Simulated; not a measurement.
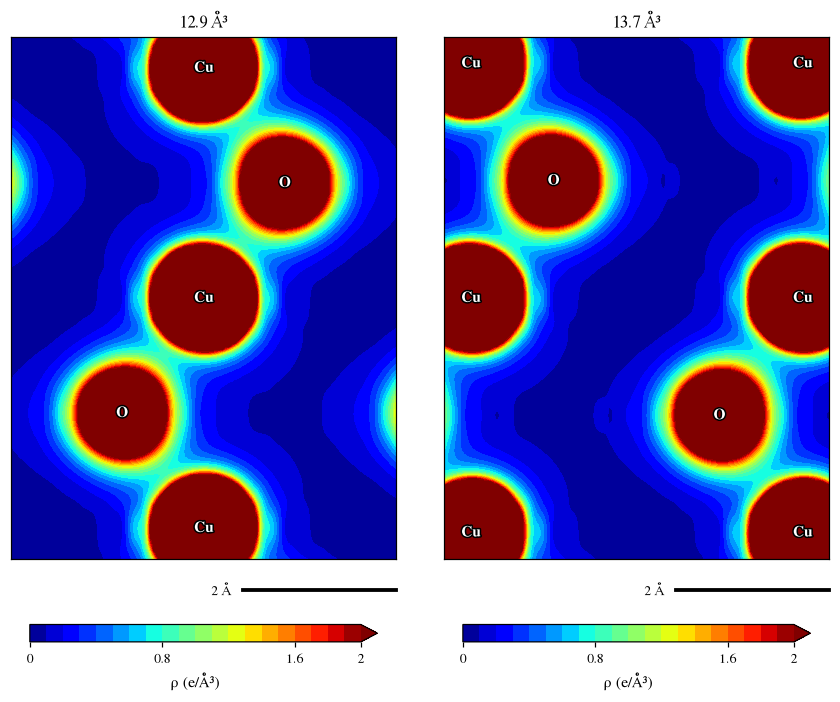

Cu2O. The valence charge density (pseudo) of cells scaled evenly to different volumes (given per atom above each panel), on the (101̄) plane of each (indices in the axes of the cell below), at one length scale and on one colour scale.

These are results of Kohn-Sham DFT of a periodic cell, PBE, SPMS NC, not measurements.

Core electrons are replaced by pseudopotentials, and the valence fields are smoothed inside the atomic spheres.

The largest cell:

```
Cu O
1.0
     4.34355    0.00000    0.00000
     0.00000    4.34355    0.00000
     0.00000    0.00000    4.34355
Cu O
4 2
Direct
  0.75000 0.25000 0.75000
  0.75000 0.75000 0.25000
  0.25000 0.75000 0.75000
  0.25000 0.25000 0.25000
  0.50000 0.50000 0.50000
  0.00000 0.00000 0.00000
```

| volume (Å³/atom) | Cu–O contact in the plane (Å) | ρ at its midpoint (e/Å³) | pressure (GPa) | gap on the mesh (eV) | 
| --- | --- | --- | --- | --- |
| 12.88 | 1.845 | 0.808 | 3.6 | 0.47 | 
| 13.40 | 1.869 | ? | ? | ? | 
| 13.66 | 1.881 | 0.740 | −3.0 | 0.35 | 

What values belong in the row with question marks?

Answer. Over the known rows ln ρ falls by 2.44 per Å of Cu–O distance (the line through the two), which gives 0.762 e/Å³ at 1.869 Å; the calculation gives 0.762 e/Å³. For the pressure, a straight line in volume between the neighbouring rows gives −0.8 GPa; the calculation gives −1.0. For the gap on the mesh, a straight line in volume between the neighbouring rows gives 0.39 eV; the calculation gives 0.39.

Time and hardware: 3 timed runs behind this (PBE single point; inputs of 6 atoms) took 7.7 to 8 s of wall time each, on 2 threads of Arm Neoverse V2. Launch command: `dft run input.yaml --threads 2 --pin off --max-ram 5120MiB --backend cpu --events-out ev --progress --plain --runs-dir out`. The hosts were shared, and the program was a development build.
